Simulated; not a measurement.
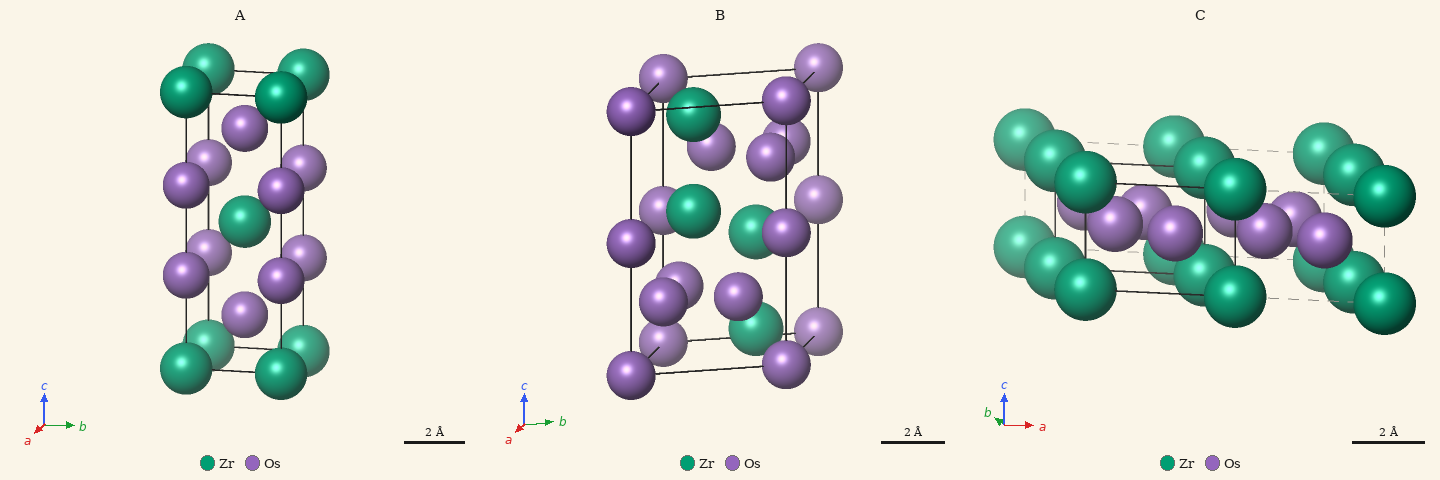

Three structures of ZrOs2, each relaxed to rest (conventional cells in solid outline, small ones repeated, each panel with its own scale). Method: DFT PBE, scalar-relativistic, plane waves, PAW, without spin polarisation.

Question: What are the structures shown?

Answer: A: 6 atoms a cell on a body-centred tetragonal lattice, I4/mmm; B: 12 atoms a cell on a primitive hexagonal lattice, P6_3/mmc; C: AlB₂ type, P6/mmm.

Question: Rank them by energy, lowest first.

Answer: B, then C (+368 meV/atom) and A (+569 meV/atom), energies at zero smearing.

Question: Collect the results in a table.

Answer:
| panel | structure | E − E(lowest) (meV/atom) | volume (Å³/atom) | gap (eV) |
| --- | --- | --- | --- | --- |
| B | P6_3/mmc | 0 | 17.0 | metal |
| C | P6/mmm | 368 | 17.1 | metal |
| A | I4/mmm | 569 | 16.7 | metal |

Some of these may be structure types tried for this composition rather than known phases, and the most stable form need not be among them. Gaps are taken on the k-mesh or band path of each run.

Cost: 3 timed runs behind this (PBE cell relaxation; inputs of 3 to 12 atoms) took 83 s to 10 min of wall time each, on one thread of Arm Neoverse V1. Launch command: `dft run input.yaml --threads 1 --pin off --max-ram 2560MiB --backend cpu --events-out ev --progress --plain --runs-dir out`. The hosts were shared, and the program was a development build.
